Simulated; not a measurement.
## TiSi₂: a failed or faulty run and its cure

System: TiSi₂ (6 atoms in the cell).
Method of the first run: DFT, PBEsol, plane waves, PAW, Ueff = 20 eV on Ti d, no spin polarisation.

The structure derives from a Materials Project entry. Some settings of this run were made unusual or wrong on purpose. Text and figures count atoms from 1; the logs count them from 0 in places.

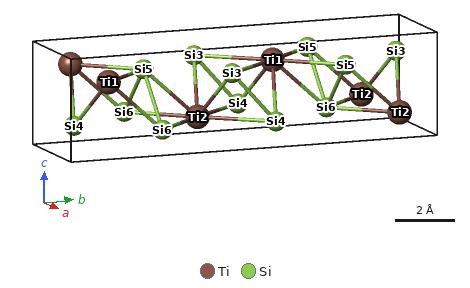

Figure 1. The structure as given in the input (ball-and-stick view of the cell 2 times as large as that of the calculation, set on its symmetry axes, seen slightly off an axis; atoms are numbered from 1 in the order of the input). An atom can appear more than once, as a periodic image. Near neighbours in the periodic cell (some may lie outside the picture): Ti has 10 Si at 2.56 to 2.79 Å; Si has 2 Si at 2.39 Å and 6 Ti at 2.56 to 2.79 Å; Si has 4 Si at 2.50 Å and 4 Ti at 2.64 to 2.65 Å.

**Input, the first run**
```yaml
crystal:
  lattice:
    - [1.7585247991, -6.674123944, 0.0]
    - [1.7585247991, 6.674123944, 0.0]
    - [0.0, 0.0, 3.5556151821]
  atoms:
    - { symbol: Ti, position: [0.897517258, 0.102482742, 0.75] }
    - { symbol: Ti, position: [0.102482742, 0.897517258, 0.25] }
    - { symbol: Si, position: [0.5599863191, 0.4400136809, 0.75] }
    - { symbol: Si, position: [0.4400136809, 0.5599863191, 0.25] }
    - { symbol: Si, position: [0.2497198029, 0.7502801971, 0.75] }
    - { symbol: Si, position: [0.7502801971, 0.2497198029, 0.25] }
basis:
  ecutwfc: 420
kpoints:
  mp_grid: { grid: [14, 14, 14] }
hamiltonian:
  xc: pbesol
  hubbard: { sites: [{ species: Ti, l: d, u_eff: 20.0 }] }
scf:
  occupations: { method: gaussian, width: 0.15 }
  max_iter: 75
output:
  forces: true
  eigenvalues: true
  stress: true
```

Launched with:
```bash
dft run input.yaml --threads 2 --pin off --max-ram 5120MiB --backend cpu --events-out ev --progress --plain --runs-dir out
```

Hardware: 2 threads of Intel Xeon (Granite Rapids), 32 GiB of memory available, shared host.

**Output, shortened to warnings, some set-up lines, iterations and results (the first run)**
```
Basis set: ecut = 420 eV, 1633 PW (Γ), exchange–correlation on 96×96×48 points (8 copies of the dense FFT grid, shifted against one another)
Symmetry: 8 space group operations
k-points: 456 of 2744
Initial density: superposition of atomic densities (chi_scale 0.1, normalization cell, long waves of neutral atoms under a Hubbard term (reshape's long-wave potential 0.03 eV rms, cloud 2.71 Å wide))
[...]
SCF iter   1: F=—  HF=-7405.345347 eV  |F-HF|=—  |Δ(HF+E_count)|=         —  Δρ=1.37e-1  dr2=2.65e1  ethr=3.10e-3  ⟨swp⟩=8.1  Hψ=68862  notcnv=0
SCF iter   2: F=—  HF=-7398.423614 eV  |F-HF|=—  |Δ(HF+E_count)|=    6.92e0  Δρ=7.33e-2  dr2=8.51e0  ethr=3.10e-3  ⟨swp⟩=5.5  Hψ=32820  notcnv=0  defer=436
SCF iter   3: F=—  HF=-7397.414172 eV  |F-HF|=—  |Δ(HF+E_count)|=    1.01e0  Δρ=8.38e-2  dr2=7.44e0  ethr=3.10e-3  ⟨swp⟩=9.9  Hψ=56928  notcnv=0  defer=542
SCF iter   4: F=—  HF=-7400.631829 eV  |F-HF|=—  |Δ(HF+E_count)|=    3.22e0  Δρ=6.04e-2  dr2=3.14e0  ethr=3.10e-3  ⟨swp⟩=8.1  Hψ=44214  notcnv=0  defer=151
SCF iter   5: F=—  HF=-7405.319538 eV  |F-HF|=—  |Δ(HF+E_count)|=    4.69e0  Δρ=7.21e-2  dr2=4.25e0  ethr=3.10e-3  ⟨swp⟩=6.2  Hψ=33535  notcnv=0  defer=351
[... 6 lines ...]
SCF iter  12: F=—  HF=-7408.977326 eV  |F-HF|=—  |Δ(HF+E_count)|=   6.16e-2  Δρ=2.36e-4  dr2=3.92e-5  ethr=2.53e-5  ⟨swp⟩=3.1  Hψ=25427  notcnv=0  defer=401
SCF iter  13: F=—  HF=-7408.977420 eV  |F-HF|=—  |Δ(HF+E_count)|=   9.40e-5  Δρ=5.87e-5  dr2=4.37e-6  ethr=9.80e-8  ⟨swp⟩=3.7  Hψ=26970  notcnv=0  defer=400
SCF iter  14: F=—  HF=-7408.977422 eV  |F-HF|=—  |Δ(HF+E_count)|=   1.49e-6  Δρ=2.23e-5  dr2=3.24e-7  ethr=1.09e-8  ⟨swp⟩=2.3  Hψ=20947  notcnv=0  defer=400
SCF iter  15: F=-7408.977422 eV  HF=-7408.977422 eV  |F-HF|=3.75e-9  |Δ(HF+E_count)|=   2.05e-7  Δρ=4.10e-6  dr2=9.33e-9  ethr=2.50e-10  ⟨swp⟩=14.4  Hψ=84615  notcnv=0
SCF 1 converged in 15 iterations: F = -7408.977422 eV  dr2 = 9.33e-9
SCF converged after 15 iterations
Free energy (F): -7408.977422 eV
Harris-Foulkes:  -7408.977422 eV  (|F-HF|=3.75e-9)
Internal energy: -7408.950582 eV  (E = F + TS)
E sigma→0 (E₀):  -7408.964002 eV
Entropy (-TS):   -0.026840 eV (-4.473 meV/atom)
Fermi energy:    14.449698 eV
--- Per-component energies (eV) ---
  E_band       = -231.381669
  E_kinetic    = 735.363867
  E_local      = -2044.389628  (includes V_loc(G=0)·N_el)
  E_nonlocal   = 138.962604
  E_hartree    = 881.510519
  E_xc         = -423.512274
  E_vxc        = -444.590750  (∫ρ·V_xc dr)
  E_hubbard    = 8.998668  (on-site DFT+U / exact-exchange correction)
  E_vhub       = -27.546873  (the Hubbard potential's part of the band-sum identity)
  E_paw        = -4043.314668  (= ΣΔE_a)
  E_vpaw       = -352.199705  (= ΣTr[D̂ρ^β])
  E_aug_tail   = 0.000256  (compensation charges beyond the density's cutoff)
  E_ewald      = -2662.974937
  E_core_change = 0.405011  (= ΣΔE_core)
  E_smearing   = -0.026840  (= −TS)
  E_closure    = -0.000000  (closes the sum)
  Σ components = -7408.977422   (vs F -7408.977422, Δ=0.00e0)
--- Forces (eV/Å), atoms counted from 1 ---
  atom   1  Ti     0.00000000    -0.46378745     0.00000000
  atom   2  Ti     0.00000000     0.46378745     0.00000000
  atom   3  Si     0.00000000     0.44665579     0.00000000
  atom   4  Si     0.00000000    -0.44665579     0.00000000
  atom   5  Si     0.00000000    -0.05742537     0.00000000
  atom   6  Si     0.00000000     0.05742537     0.00000000
  max |Σ_I F_I| component: 6.94e-18 eV/Å
--- Stress (GPa, compression-positive) ---
       64.960709       0.000000       0.000000
        0.000000      65.385783       0.000000
        0.000000       0.000000      59.237413
  P = ⅓ Tr σ = 63.1946 GPa (631.946 kbar)
Occupation matrices written to [file]
```

**What should be changed in this input?**

This input holds a deliberate fault: an enormous or negative U (`hamiltonian.hubbard`). Such a U lies far outside the physical range. The run converged all the same; its numbers are those of the faulty input and shouldn't be used.

A run of the same system that converges differs from this input as follows (lines with − go, lines with + come):
```diff
-  hubbard: { sites: [{ species: Ti, l: d, u_eff: 20.0 }] }
-  max_iter: 75
```

**Output, shortened to warnings, some set-up lines, iterations and results (the second run)**
```
Basis set: ecut = 420 eV, 1633 PW (Γ), exchange–correlation on 96×96×48 points (8 copies of the dense FFT grid, shifted against one another)
Symmetry: 8 space group operations
k-points: 456 of 2744
Initial density: superposition of atomic densities (neutral atoms: chi_scale 0, normalization atom), corrected by the library's trained network
[...]
SCF iter   1: F=—  HF=-7437.817378 eV  |F-HF|=—  |Δ(HF+E_count)|=         —  Δρ=5.49e-3  dr2=4.90e-2  ethr=1.77e-3  ⟨swp⟩=5.9  Hψ=57651  notcnv=0
SCF iter   2: F=—  HF=-7437.811304 eV  |F-HF|=—  |Δ(HF+E_count)|=   6.07e-3  Δρ=2.90e-3  dr2=1.43e-2  ethr=1.22e-4  ⟨swp⟩=1.0  Hψ=15512  notcnv=0
SCF iter   3: F=—  HF=-7437.808875 eV  |F-HF|=—  |Δ(HF+E_count)|=   2.43e-3  Δρ=4.04e-4  dr2=4.79e-4  ethr=3.58e-5  ⟨swp⟩=2.4  Hψ=15233  notcnv=0
SCF iter   4: F=—  HF=-7437.808790 eV  |F-HF|=—  |Δ(HF+E_count)|=   8.50e-5  Δρ=1.36e-4  dr2=2.86e-5  ethr=1.20e-6  ⟨swp⟩=2.1  Hψ=14494  notcnv=0
SCF iter   5: F=—  HF=-7437.808843 eV  |F-HF|=—  |Δ(HF+E_count)|=   5.27e-5  Δρ=3.38e-5  dr2=1.71e-6  ethr=7.14e-8  ⟨swp⟩=2.0  Hψ=15365  notcnv=0
SCF iter   6: F=-7437.808842 eV  HF=-7437.808842 eV  |F-HF|=2.56e-8  |Δ(HF+E_count)|=   2.41e-7  Δρ=7.17e-6  dr2=4.89e-8  ethr=2.50e-10  ⟨swp⟩=6.8  Hψ=57008  notcnv=0
SCF 1 converged in 6 iterations: F = -7437.808842 eV  dr2 = 4.89e-8
SCF converged after 6 iterations
Free energy (F): -7437.808842 eV
Harris-Foulkes:  -7437.808842 eV  (|F-HF|=2.56e-8)
Internal energy: -7437.791293 eV  (E = F + TS)
E sigma→0 (E₀):  -7437.800068 eV
Entropy (-TS):   -0.017549 eV (-2.925 meV/atom)
Fermi energy:    13.172552 eV
--- Per-component energies (eV) ---
  E_band       = -212.716245
  E_kinetic    = 722.739082
  E_local      = -2051.258654  (includes V_loc(G=0)·N_el)
  E_nonlocal   = 121.704298
  E_hartree    = 894.606016
  E_xc         = -421.320785
  E_vxc        = -442.477331  (∫ρ·V_xc dr)
  E_paw        = -4041.691595  (= ΣΔE_a)
  E_vpaw       = -352.634649  (= ΣTr[D̂ρ^β])
  E_aug_tail   = 0.000270  (compensation charges beyond the density's cutoff)
  E_ewald      = -2662.974937
  E_core_change = 0.405011  (= ΣΔE_core)
  E_smearing   = -0.017549  (= −TS)
  E_closure    = 0.000000  (closes the sum)
  Σ components = -7437.808842   (vs F -7437.808842, Δ=0.00e0)
--- Forces (eV/Å), atoms counted from 1 ---
  atom   1  Ti     0.00000000    -0.00061422     0.00000000
  atom   2  Ti     0.00000000     0.00061422     0.00000000
  atom   3  Si     0.00000000    -0.01135427     0.00000000
  atom   4  Si     0.00000000     0.01135427     0.00000000
  atom   5  Si     0.00000000     0.01284717     0.00000000
  atom   6  Si     0.00000000    -0.01284717     0.00000000
  max |Σ_I F_I| component: 3.47e-18 eV/Å
--- Stress (GPa, compression-positive) ---
       -0.100895       0.000000       0.000000
        0.000000      -0.001015       0.000000
        0.000000       0.000000       0.070655
  P = ⅓ Tr σ = -0.0104 GPa (-0.104 kbar)
```

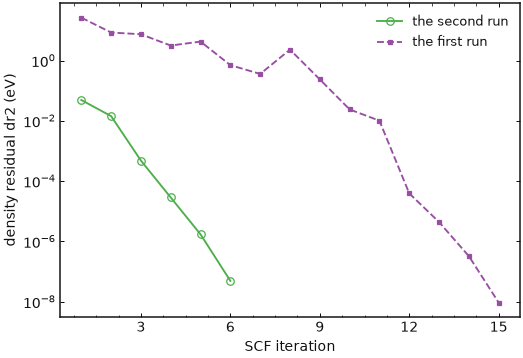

Figure 2. Convergence of the two runs: density residual dr2 against the SCF iteration. The second run takes 6 iterations in all, and the first run takes 15.

**The two runs side by side**

| quantity | the first run | the second run |
| --- | --- | --- |
| outcome | converged | converged |
| free energy per atom (eV) | −1234.8296 | −1239.6348 |
| energy per atom, smearing taken to zero (eV) | −1234.8273 | −1239.6333 |
| gap on the mesh (eV) | 0.00 | 0.00 |
| pressure (GPa) | 63.19 | −0.01 |
| largest force (eV/Å) | 0.464 | 0.013 |
| SCF iterations | 15 | 6 |
| irreducible k-points | 456 | 456 |
| plane waves at Γ | 1633 | 1633 |
| wall time (shared host) | 42 s | 13 s |

The total energies belong to different models, so their difference says nothing on which is more stable or more accurate. The pressure goes from 63.19 to −0.01 GPa. The largest force goes from 0.464 to 0.013 eV/Å. The SCF takes 6 iterations against 15. On the same kind of shared host the second run took about 0.31 times as long. The two runs start from different initial densities, which also moves the count.
